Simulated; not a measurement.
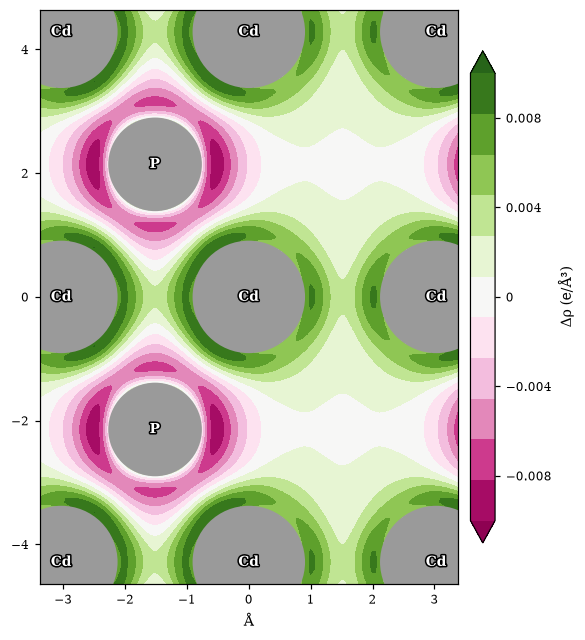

Cd3P2: difference of two self-consistent densities at the same geometry, ρ(LDA) − ρ(PBE), on the (11̄0) plane of the conventional cell. Grey discs cover the cores, where the PAW densities can't be compared. Cores are masked to 0.9 Å (Cd) and 0.8 Å (P).

Space group Pn-3m.

Both runs: unnamed code, scalar-relativistic, plane waves and PAW, same cutoff, k-points and PAW files (made with PBE).

```
Cd P
1.0
     6.06000    0.00000    0.00000
     0.00000    6.06000    0.00000
     0.00000    0.00000    6.06000
Cd P
6 4
Direct
  0.00000 0.50000 0.50000
  0.00000 0.50000 0.00000
  0.50000 0.00000 0.50000
  0.00000 0.00000 0.50000
  0.50000 0.00000 0.00000
  0.50000 0.50000 0.00000
  0.25000 0.25000 0.25000
  0.25000 0.75000 0.75000
  0.75000 0.75000 0.25000
  0.75000 0.25000 0.75000
```

Q: What differs between the two levels of theory?

A: Against PBE, and outside the masked cores, the largest gain lies at the edge of the masked core of Cd, and the largest loss, 0.011 e/Å³, lies 1.0 Å from a phosphorus nucleus.
Bader charges are Cd +0.56 and P −0.83 e with PBE and Cd +0.48 and P −0.71 e with LDA.
At this volume the pressure is 6 GPa with PBE and 0 GPa with LDA.

Run times: 72 s (LDA) and 79 s (base cell), on 2 threads of Arm Neoverse N1, on a shared host.
